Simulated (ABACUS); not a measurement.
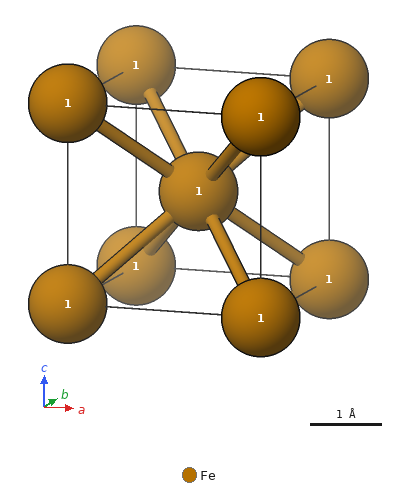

Figure 1. The starting structure (ball-and-stick view of the cell 2 times as large as that of the calculation, set on its symmetry axes, seen slightly off an axis; atoms are numbered from 1 in the order of the input).

## Fe: geometry relaxation (part 1 of 3)

- system: Fe (Im-3m, 1 atom in the cell)
- method: Kohn-Sham DFT of a periodic cell, PBE, PseudoDojo NC SR 0.5 PBE stringent, spin-polarised (ABACUS 3.10.1)

The structure derives from an entry of the Crystallography Open Database.

The input
```python
"""ABACUS run from a structure file: ASE reads it, the script writes STRU, KPT and INPUT."""
import re
import subprocess
import spglib
from ase import Atoms
from ase.io import read
from ase.units import Bohr

atoms = read("Fe.cif")
cell, frac, numbers = spglib.standardize_cell((atoms.cell[:], atoms.get_scaled_positions(), atoms.numbers), to_primitive=True, symprec=1e-4)
atoms = Atoms(numbers=numbers, cell=cell, scaled_positions=frac, pbc=True)  # the primitive cell
atoms = atoms[(-atoms.numbers).argsort(kind="stable")]  # ABACUS lists atoms element by element
pseudo = {'Fe': 'Fe.upf'}
orbital = {'Fe': 'Fe_confined-atom_7au_3s2p2d1f.orb'}
magmoms = [3.0]
kmesh = [12, 12, 12]
params = {
    'suffix': 'Fe',
    'calculation': 'cell-relax',
    'basis_type': 'lcao',
    'pseudo_dir': './',
    'orbital_dir': './',
    'symmetry': 1,
    'dft_functional': 'pbe',
    'ecutwfc': 119,
    'pseudo_rcut': 10,
    'nspin': 2,
    'nbands': 14,
    'ks_solver': 'genelpa',
    'smearing_method': 'fd',
    'smearing_sigma': 0.00367493,
    'scf_thr': 1e-07,
    'scf_nmax': 100,
    'mixing_type': 'broyden',
    'mixing_beta': 0.4,
    'cal_force': 1,
    'cal_stress': 1,
    'out_mul': 1,
    'relax_nmax': 60,
    'force_thr_ev': 0.005,
    'relax_method': 'cg',
    'out_stru': 1,
    'stress_thr': 0.5,
}

symbols = atoms.get_chemical_symbols()
elements = list(dict.fromkeys(symbols))
lines = ["ATOMIC_SPECIES"] + [f"{e} {atoms.get_masses()[symbols.index(e)]:.4f} {pseudo[e]}" for e in elements]
if orbital:
    lines += ["", "NUMERICAL_ORBITAL"] + [orbital[e] for e in elements]
lines += ["", "LATTICE_CONSTANT", f"{1 / Bohr:.10f}", "", "LATTICE_VECTORS"]
lines += [" ".join(f"{x:.10f}" for x in v) for v in atoms.cell]
lines += ["", "ATOMIC_POSITIONS", "Direct"]
for e in elements:
    lines += ["", e, "0.0", str(symbols.count(e))]
    for i, p in enumerate(atoms.get_scaled_positions(wrap=False)):
        if symbols[i] == e:
            mag = "" if magmoms is None else " mag " + " ".join(str(x) for x in (magmoms[i] if isinstance(magmoms[i], list) else [magmoms[i]]))
            lines.append(" ".join(f"{x:.10f}" for x in p) + " 1 1 1" + mag)
open("STRU", "w").write("\n".join(lines) + "\n")
open("KPT", "w").write("K_POINTS\n0\nGamma\n%d %d %d 0 0 0\n" % tuple(kmesh))
open("INPUT", "w").write("INPUT_PARAMETERS\n" + "".join(f"{k:<20s}{v}\n" for k, v in params.items()))

done = subprocess.run(['mpirun', '-np', '4', 'abacus'])
if done.returncode:
    raise SystemExit(done.returncode)
log = open("OUT.Fe/running_cell-relax.log").read()
print("final energy (eV):", re.findall(r"FINAL_ETOT_IS (\S+)", log))
```

File Fe.cif
```
data_Fe
_cell_length_a 2.88600000
_cell_length_b 2.88600000
_cell_length_c 2.88600000
_cell_angle_alpha 90.00000000
_cell_angle_beta 90.00000000
_cell_angle_gamma 90.00000000
_space_group_name_H-M_alt 'Im-3m'
_space_group_name_Hall '-I 4 2 3'
_space_group_IT_number 229
loop_
_space_group_symop_operation_xyz
'x,y,z'
'-x,-y,-z'
'-y,x,z'
'y,-x,-z'
'-x,-y,z'
'x,y,-z'
'y,-x,z'
'-y,x,-z'
'x,-y,-z'
'-x,y,z'
'-y,-x,-z'
'y,x,z'
'-x,y,-z'
'x,-y,z'
'y,x,-z'
'-y,-x,z'
'z,x,y'
'-z,-x,-y'
'z,-y,x'
'-z,y,-x'
'z,-x,-y'
'-z,x,y'
'z,y,-x'
'-z,-y,x'
'-z,x,-y'
'z,-x,y'
'-z,-y,-x'
'z,y,x'
'-z,-x,y'
'z,x,-y'
'-z,y,x'
'z,-y,-x'
'y,z,x'
'-y,-z,-x'
'x,z,-y'
'-x,-z,y'
'-y,z,-x'
'y,-z,x'
'-x,z,y'
'x,-z,-y'
'-y,-z,x'
'y,z,-x'
'-x,-z,-y'
'x,z,y'
'y,-z,-x'
'-y,z,x'
'x,-z,y'
'-x,z,-y'
'x+1/2,y+1/2,z+1/2'
'-x+1/2,-y+1/2,-z+1/2'
'-y+1/2,x+1/2,z+1/2'
'y+1/2,-x+1/2,-z+1/2'
'-x+1/2,-y+1/2,z+1/2'
'x+1/2,y+1/2,-z+1/2'
'y+1/2,-x+1/2,z+1/2'
'-y+1/2,x+1/2,-z+1/2'
'x+1/2,-y+1/2,-z+1/2'
'-x+1/2,y+1/2,z+1/2'
'-y+1/2,-x+1/2,-z+1/2'
'y+1/2,x+1/2,z+1/2'
'-x+1/2,y+1/2,-z+1/2'
'x+1/2,-y+1/2,z+1/2'
'y+1/2,x+1/2,-z+1/2'
'-y+1/2,-x+1/2,z+1/2'
'z+1/2,x+1/2,y+1/2'
'-z+1/2,-x+1/2,-y+1/2'
'z+1/2,-y+1/2,x+1/2'
'-z+1/2,y+1/2,-x+1/2'
'z+1/2,-x+1/2,-y+1/2'
'-z+1/2,x+1/2,y+1/2'
'z+1/2,y+1/2,-x+1/2'
'-z+1/2,-y+1/2,x+1/2'
'-z+1/2,x+1/2,-y+1/2'
'z+1/2,-x+1/2,y+1/2'
'-z+1/2,-y+1/2,-x+1/2'
'z+1/2,y+1/2,x+1/2'
'-z+1/2,-x+1/2,y+1/2'
'z+1/2,x+1/2,-y+1/2'
'-z+1/2,y+1/2,x+1/2'
'z+1/2,-y+1/2,-x+1/2'
'y+1/2,z+1/2,x+1/2'
'-y+1/2,-z+1/2,-x+1/2'
'x+1/2,z+1/2,-y+1/2'
'-x+1/2,-z+1/2,y+1/2'
'-y+1/2,z+1/2,-x+1/2'
'y+1/2,-z+1/2,x+1/2'
'-x+1/2,z+1/2,y+1/2'
'x+1/2,-z+1/2,-y+1/2'
'-y+1/2,-z+1/2,x+1/2'
'y+1/2,z+1/2,-x+1/2'
'-x+1/2,-z+1/2,-y+1/2'
'x+1/2,z+1/2,y+1/2'
'y+1/2,-z+1/2,-x+1/2'
'-y+1/2,z+1/2,x+1/2'
'x+1/2,-z+1/2,y+1/2'
'-x+1/2,z+1/2,-y+1/2'
loop_
_atom_site_label
_atom_site_type_symbol
_atom_site_symmetry_multiplicity
_atom_site_Wyckoff_symbol
_atom_site_fract_x
_atom_site_fract_y
_atom_site_fract_z
_atom_site_occupancy
Fe1 Fe 2 a 0.0000000000 0.0000000000 0.0000000000 1
```

File INPUT
```
INPUT_PARAMETERS
suffix              Fe
calculation         cell-relax
basis_type          lcao
pseudo_dir          ./
orbital_dir         ./
symmetry            1
dft_functional      pbe
ecutwfc             119
pseudo_rcut         10
nspin               2
nbands              14
ks_solver           genelpa
smearing_method     fd
smearing_sigma      0.00367493
scf_thr             1e-07
scf_nmax            100
mixing_type         broyden
mixing_beta         0.4
cal_force           1
cal_stress          1
out_mul             1
relax_nmax          60
force_thr_ev        0.005
relax_method        cg
out_stru            1
stress_thr          0.5
```

File STRU
```
ATOMIC_SPECIES
Fe 55.8450 Fe.upf

NUMERICAL_ORBITAL
Fe_confined-atom_7au_3s2p2d1f.orb

LATTICE_CONSTANT
1.8897261258

LATTICE_VECTORS
-1.4430000000 1.4430000000 1.4430000000
1.4430000000 -1.4430000000 1.4430000000
1.4430000000 1.4430000000 -1.4430000000

ATOMIC_POSITIONS
Direct

Fe
0.0
1
-0.0000000000 0.0000000000 0.0000000000 1 1 1 mag 3.0
```

File KPT
```
K_POINTS
0
Gamma
12 12 12 0 0 0
```

Command:
```bash
OMP_NUM_THREADS=1 python run_abacus.py > log
```

Log
```
ABACUS v3.10.1

               Atomic-orbital Based Ab-initio Computation at UStc

 ------------------------------------------------------------------------------------

 READING GENERAL INFORMATION
                           global_out_dir = OUT.Fe/
                           global_in_card = INPUT
                               pseudo_dir = ./
                              orbital_dir = ./
                                    DSIZE = 4
                                    GSIZE = 1

 READING UNITCELL INFORMATION
                                    ntype = 1
                  lattice constant (Bohr) = 1.88973
              lattice constant (Angstrom) = 1

 READING ATOM TYPE 1
                               atom label = Fe
                      L=0, number of zeta = 3
                      L=1, number of zeta = 2
                      L=2, number of zeta = 2
                      L=3, number of zeta = 1
             number of atom for this type = 1
               magnetization of element 1 = 3

                        TOTAL ATOM NUMBER = 1
DIRECT COORDINATES
    atom                   x                   y                   z     mag                  vx                  vy                  vz
taud_Fe1            0.0000000000        0.0000000000        0.0000000000  3.0000        0.0000000000        0.0000000000        0.0000000000

                          Volume (Bohr^3) = 81.1065
                             Volume (A^3) = 12.0187

 Lattice vectors: (Cartesian coordinate: in unit of a_0)
               -1.443              +1.443              +1.443
               +1.443              -1.443              +1.443
               +1.443              +1.443              -1.443
 Reciprocal vectors: (Cartesian coordinate: in unit of 2 pi/a_0)
                   +0             +0.3465             +0.3465
              +0.3465                  +0             +0.3465
              +0.3465             +0.3465                  +0
 The esolver type has been set to : ksdft_lcao

                PAO radial cut off (Bohr) = 10

 Read in pseudopotential file is Fe.upf
                     pseudopotential type = NC
          exchange-correlation functional = PBE
                 nonlocal core correction = 1
                        valence electrons = 16
                                     lmax = 2
                           number of zeta = 4
                     number of projectors = 6
                           L of projector = 0
                           L of projector = 0
                           L of projector = 1
                           L of projector = 1
                           L of projector = 2
                           L of projector = 2
     initial pseudo atomic orbital number = 10
 The readin total magnetization is 3

 SETUP THE ELECTRONS NUMBER
            electron number of element Fe = 16
      total electron number of element Fe = 16
            AUTOSET number of electrons:  = 16
                           occupied bands = 8
                                   NLOCAL = 26
                                   NBANDS = 14
                                   NBANDS = 14
                                   NLOCAL = 26

%%%%%%%%%%%%%%%%%%%%%%%%%%%%%%%%%%%%%%%%%%%%%%%%%%%%%%%%%%%%%%%%%%%%%%%%%%%%%%%%%%%%%%%%%%%%%%%%%%%%%%%%%%
 Warning: the number of valence electrons in pseudopotential > 8 for Fe: [Ar] 3d6 4s2
 Pseudopotentials with additional electrons can yield (more) accurate outcomes, but may be less efficient.
 If you're confident that your chosen pseudopotential is appropriate, you can safely ignore this warning.
%%%%%%%%%%%%%%%%%%%%%%%%%%%%%%%%%%%%%%%%%%%%%%%%%%%%%%%%%%%%%%%%%%%%%%%%%%%%%%%%%%%%%%%%%%%%%%%%%%%%%%%%%%

 SETUP THE PLANE WAVE BASIS
 energy cutoff for charge/potential (unit:Ry) = 476
            fft grid for charge/potential = [ 36, 36, 36 ]
                        fft grid division = [ 3, 3, 3 ]
        big fft grid for charge/potential = [ 12, 12, 12 ]
                                     nbxx = 432
                                     nrxx = 11664

 SETUP PLANE WAVES FOR CHARGE/POTENTIAL
                    number of plane waves = 14243
                         number of sticks = 801

 PARALLEL PW FOR CHARGE/POTENTIAL
     PROC   COLUMNS(POT)             PW
        1            200           3560
        2            200           3560
        3            201           3561
        4            200           3562
 --------------- sum -------------------
        4            801          14243
                            number of |g| = 163
                                  max |g| = 42.9824
                                  min |g| = 0.240125

----------- Double Check Mixing Parameters Begin ------------
mixing_type: broyden
mixing_beta: 0.4
mixing_gg0: 1
mixing_gg0_min: 0.1
mixing_beta_mag: 1.6
mixing_gg0_mag: 0
mixing_ndim: 8
----------- Double Check Mixing Parameters End ------------

 LATTICE VECTORS: (CARTESIAN COORDINATE: IN UNIT OF A0)
               -1.443              +1.443              +1.443
               +1.443              -1.443              +1.443
               +1.443              +1.443              -1.443
                       right hand lattice = 1
                                   NORM_A = 2.49935
                                   NORM_B = 2.49935
                                   NORM_C = 2.49935
                           ALPHA (DEGREE) = 109.471
                           BETA  (DEGREE) = 109.471
                           GAMMA (DEGREE) = 109.471

 The lattice vectors have been changed (STRU_SIMPLE.cif)

(for optimal symmetric configuration:)
                             BRAVAIS TYPE = 2
                     BRAVAIS LATTICE NAME = 02. Cubic I (body-centered)
                                    ibrav = 2
                                    IBRAV = 2
                                  BRAVAIS = BODY CENTERED CUBIC
                       LATTICE CONSTANT A = 2.886
Original cell was already a primitive cell.
                        ROTATION MATRICES = 48
              PURE POINT GROUP OPERATIONS = 48
                   SPACE GROUP OPERATIONS = 48
                              POINT GROUP = O_h
               POINT GROUP IN SPACE GROUP = O_h

 SETUP K-POINTS
                                    nspin = 2
                   Input type of k points = Monkhorst-Pack(Gamma)
                                   nkstot = 1728
                       right hand lattice = 1
(for reciprocal lattice: )
                             BRAVAIS TYPE = 3
                     BRAVAIS LATTICE NAME = 03. Cubic F (face-centered)
                                    ibrav = 3
                       right hand lattice = 1
(for k-lattice: )
                             BRAVAIS TYPE = 3
                     BRAVAIS LATTICE NAME = 03. Cubic F (face-centered)
                                    ibrav = 3
                       right hand lattice = 1
                        ROTATION MATRICES = 48
                               nkstot_ibz = 72
K-POINTS REDUCTION ACCORDING TO SYMMETRY
     IBZ    DIRECT_X    DIRECT_Y    DIRECT_Z  WEIGHT  ibz2bz
       1  0.00000000  0.00000000  0.00000000  0.0006       0
       2 -0.08333333  0.08333333  0.00000000  0.0069       1
       3 -0.16666667  0.16666667  0.00000000  0.0069       2
       4 -0.25000000  0.25000000  0.00000000  0.0069       3
       5 -0.33333333  0.33333333  0.00000000  0.0069       4
       6 -0.41666667  0.41666667  0.00000000  0.0069       5
       7  0.50000000  0.50000000  0.00000000  0.0035       6
       8 -0.16666667  0.08333333  0.08333333  0.0139      13
       9 -0.08333333 -0.16666667  0.25000000  0.0278      14
      10 -0.08333333 -0.25000000  0.33333333  0.0278      15
      11 -0.08333333 -0.33333333  0.41666667  0.0278      16
      12  0.50000000  0.41666667  0.08333333  0.0278      17
      13 -0.33333333  0.16666667  0.16666667  0.0139      26
      14 -0.16666667 -0.25000000  0.41666667  0.0278      27
      15  0.50000000  0.33333333  0.16666667  0.0278      28
      16  0.41666667  0.41666667  0.16666667  0.0139      29
      17  0.50000000  0.25000000  0.25000000  0.0139      39
      18  0.41666667  0.33333333  0.25000000  0.0278      40
      19  0.33333333  0.33333333  0.33333333  0.0046      52
      20 -0.08333333 -0.08333333  0.25000000  0.0046     157
      21 -0.08333333 -0.16666667  0.33333333  0.0139     158
      22 -0.08333333 -0.25000000  0.41666667  0.0139     159
      23  0.50000000  0.33333333  0.08333333  0.0139     160
      24  0.41666667  0.41666667  0.08333333  0.0069     161
      25  0.08333333  0.08333333 -0.08333333  0.0035     167
      26 -0.16666667 -0.16666667  0.41666667  0.0139     170
      27  0.50000000  0.25000000  0.16666667  0.0278     171
      28  0.41666667  0.33333333  0.16666667  0.0278     172
      29 -0.16666667  0.16666667  0.08333333  0.0139     178
      30  0.41666667  0.25000000  0.25000000  0.0139     183
[... 42 further k points ...]

                               nkstot now = 72
[... K-POINTS DIRECT COORDINATES: 72 rows ...]

           k-point number in this process = 72
       minimum distributed K point number = 72
[... stars of the k points ...]
                             nks(nspin=2) = 144
                          nkstot(nspin=2) = 144

[... K-POINTS CARTESIAN COORDINATES: 144 rows ...]

[... K-POINTS DIRECT COORDINATES: 144 rows ...]
```

The PBE cell relaxation behind this took 51 s on 4 MPI ranks of Intel Xeon Platinum 8488C (Sapphire Rapids). The host was shared with other jobs.
